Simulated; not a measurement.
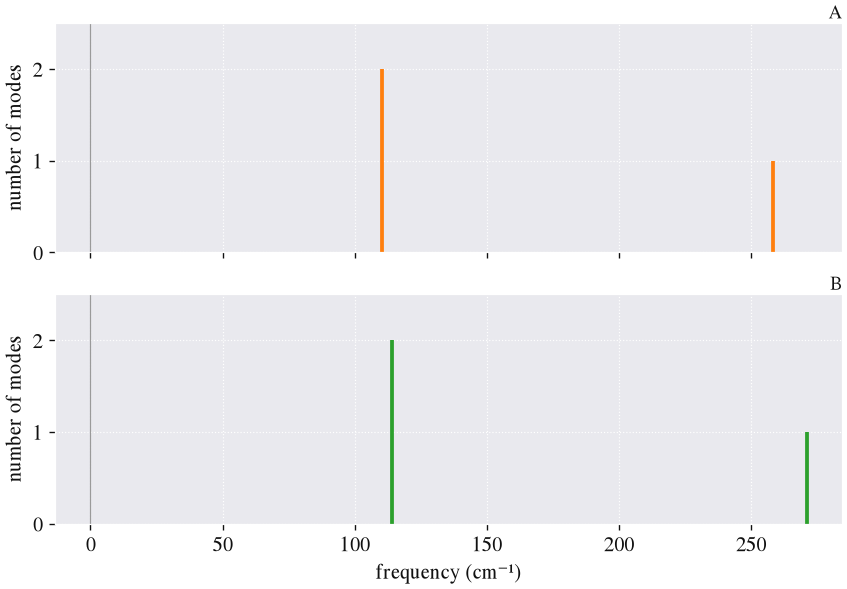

The figure compares two calculations of the zone-centre optical phonon frequencies (the three acoustic modes are left out). The first is for Cu, space group P6_3/mmc (No. 194).

The given structure:
```xyz
2
Lattice="2.4851 0.0000 0.0000 -1.2425 2.1521 0.0000 0.0000 0.0000 4.0769" Properties=species:S:1:pos:R:3 pbc="T T T"
Cu    0.0000    1.4347    1.0192
Cu    1.2425    0.7174    3.0577
```

Calculation: harmonic phonon frequencies at the zone centre with atoms at rest in the given cell, without the long-range term of polar modes, the three translations left out, imaginary frequencies are negative; plane waves with PAW datasets, Γ-centred k mesh. Level: LDA, no spin polarisation.

wave cutoff 420 eV; k mesh 18×18×10; occupations Fermi–Dirac; smearing width 0.15 eV; pressure 0 GPa; phonon method linear response.

In the second, the cell is expanded by 2.0 % in volume, to 11.12 Å³/atom.

**Which of A and B is the second calculation, and what did the change do?**

A. The highest mode falls from 271.0 to 258.2 cm⁻¹ (−4.7 %) and the lowest optical mode falls from 114.3 to 110.2 cm⁻¹ (−3.6 %). The shift of the highest mode amounts to a Grüneisen parameter of 2.44.

For both, limits of the calculation: metal sensitive to the k mesh.

Run times: of two timed runs behind this (LDA phonon), the shorter needed 29 s of wall time and the longer 30 s, on one thread of AMD EPYC 9R45 (Zen 5). Launch command: `dft run input.yaml --threads 1 --pin off --max-ram 3072MiB --backend cpu --events-out ev --progress --plain --runs-dir out`. The hosts were shared, so the times are rough. The program was a development build.
